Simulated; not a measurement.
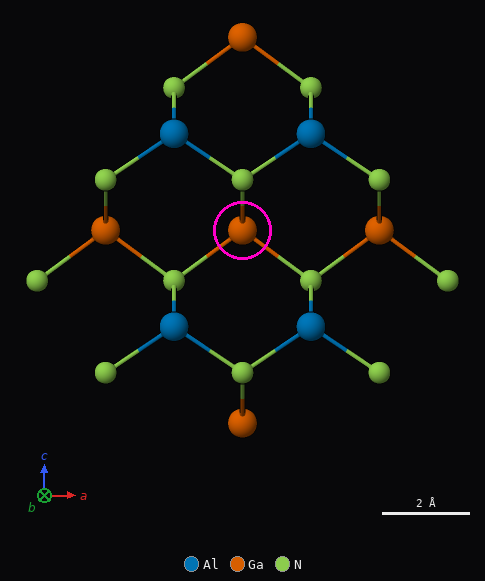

Perfect AlGaN₂. A ball-and-stick model of the atoms within 5.4 Å of one point, in a slice 5.0 Å thick across the line of sight, seen along the b axis.

The calculation used an electronic-structure code, DFT PBE, scalar-relativistic, plane waves, PAW. Set-up: plane-wave cutoff 420 eV; k-point mesh 2 × 2 × 2; occupations gaussian; smearing width 0.01 eV; mesh shifted by (0.5, 0.5, 0.5); collinear spin. The cell is small and the k-mesh coarse, so the numbers are rough. The axes drawn are those of the host's conventional cell.

A gallium atom is replaced by zinc at the ringed place, in charge state 0. The supercell has 32 sites, and the atoms are relaxed at the host's cell.

**How do the neighbours respond?**

In the host the Ga atom has 4 N at 1.97 Å; the Zn atom ends with 4 N at 2.03 Å. Of the host's atoms, a nitrogen atom moves furthest from its site, by 0.06 Å. Relaxing the atoms from the host's sites lowers the energy by 0.13 eV. At a tolerance of 0.02 Å the relaxed supercell has space group I-42m.

The relaxed defect, seen from the same direction:

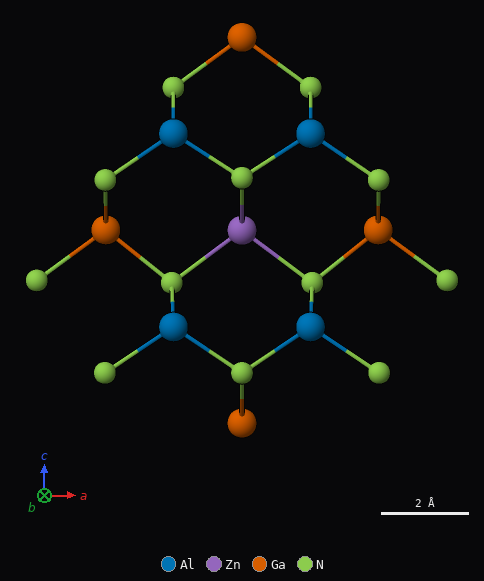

Wall time of the runs with 32 atoms in the input, where recorded: PBE single point, 12 s on 4 threads of Arm Neoverse N1; PBE relaxation, 75 s on 4 threads of Arm Neoverse V1. Each time covers all that its run computed. The machines were shared, so the times are rough. The program was a development build.
